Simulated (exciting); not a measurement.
## La: 7 runs along one coordinate

System: La (1 atom in the cell).
Method: Kohn-Sham DFT of a periodic cell, PBEsol, all-electron LAPW+lo, shipped species files, no spin polarisation (exciting sodium).

The 7 runs differ only in the geometry, by an even scaling of the cell at fixed fractional positions. The structure derives from a Materials Project entry.

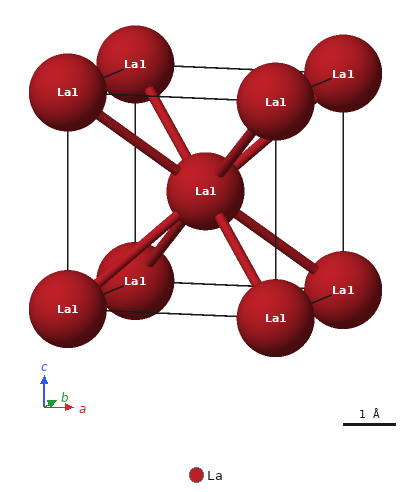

Figure 1. The structure of run 4 (ball-and-stick view of the cell 2 times as large as that of the calculation, set on its symmetry axes, seen slightly off an axis; atoms are numbered from 1 in the order of the input). An atom can appear more than once, as a periodic image.

**Input of run 4**
```
<input>
  <title>La</title>
  <structure speciespath="./" tshift="false">
    <crystal scale="1">
      <basevect>-4.013459059161 4.013459059161 4.013459059161</basevect>
      <basevect>4.013459059161 -4.013459059161 4.013459059161</basevect>
      <basevect>4.013459059161 4.013459059161 -4.013459059161</basevect>
    </crystal>
    <species speciesfile="La.xml" rmt="2.3">
      <atom coord="0.000000000000 0.000000000000 0.000000000000"/>
    </species>
  </structure>
  <groundstate do="fromscratch" ngridk="9 9 9" rgkmax="9.5" gmaxvr="14" lmaxapw="10" lmaxmat="10" lmaxvr="8" xctype="GGA_PBE_SOL" stype="Fermi Dirac" swidth="0.00183747" nempty="14" ValenceRelativity="iora*" epsengy="1e-05" epspot="1e-05" maxscl="60" tforce="true" outputlevel="normal"/>
</input>
```

Command:
```bash
OMP_NUM_THREADS=1 exciting_smp
```

Run 6 has the same physical settings and fractional positions; its lattice vectors (Å) are:
```
  -2.151779    2.151779    2.151779
   2.151779   -2.151779    2.151779
   2.151779    2.151779   -2.151779
```

**Results, with one run withheld**

| run | volume per atom (Å³) | free energy per atom, from the lowest run given (meV) |
| --- | --- | --- |
| 1 | 36.020 | 0.00 |
| 2 | 36.787 | 6.43 |
| 3 | 37.553 | 15.24 |
| 4 | 38.320 | 26.15 |
| 5 | 39.086 | 39.16 |
| 6 | 39.852 | ? |
| 7 | 40.619 | 70.05 |

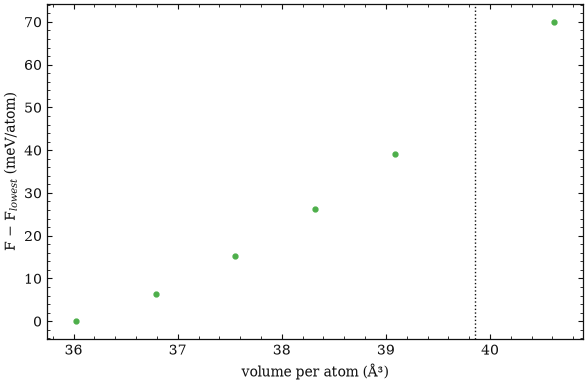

Figure 2. Free energy per atom of the runs given; the dotted line marks run 6.

Estimate the energy of run 6 from the others.

A cubic polynomial in V^(−2/3) (the Birch–Murnaghan form), fitted to the 6 runs given, misses them by at most 0.06 meV per atom. With x = V^(−2/3) − 0.08845 Å⁻², it reads F = 21.591 − 9414.8 x + 8.5107e+05 x² − 8.6054e+05 x³ (meV per atom). At run 6 it gives 53.79 meV per atom, and the run itself gives 53.73. The fit has no minimum inside this range.

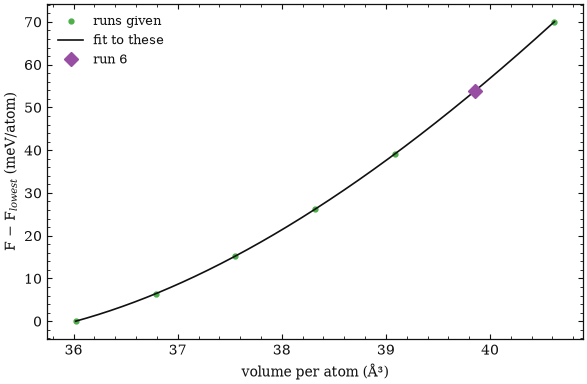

Figure 3. The fit and the withheld run.

**Some lines of the output (run 6)**
```
[...]
 Total energy                               :     -8494.38763389
 Fermi energy                               :         0.31856740
 DOS at Fermi energy (states/Ha/cell)       :       100.73647166
 Absolute change in total energy   (target) :  0.391393E-04  ( 0.100000E-04)
 Total energy                               :     -8494.38763614
 Fermi energy                               :         0.31856737
 DOS at Fermi energy (states/Ha/cell)       :       100.73649268
 Absolute change in total energy   (target) :  0.224938E-05  ( 0.100000E-04)
 Total energy                               :     -8494.38764407
 Fermi energy                               :         0.31856738
 DOS at Fermi energy (states/Ha/cell)       :       100.73647487
 Absolute change in total energy   (target) :  0.793133E-05  ( 0.100000E-04)
 Total energy                               :     -8494.38763497
 DOS at Fermi energy (states/Ha/cell)       :       100.73648017
```

Wall times: PBEsol equation of state (6 runs), 23 to 29 s each; PBEsol single point, 27 s. They ran on one thread of Intel Xeon 6975P-C (Granite Rapids). The times give a sense of scale, and aren't a controlled comparison. The hosts were shared with other jobs.
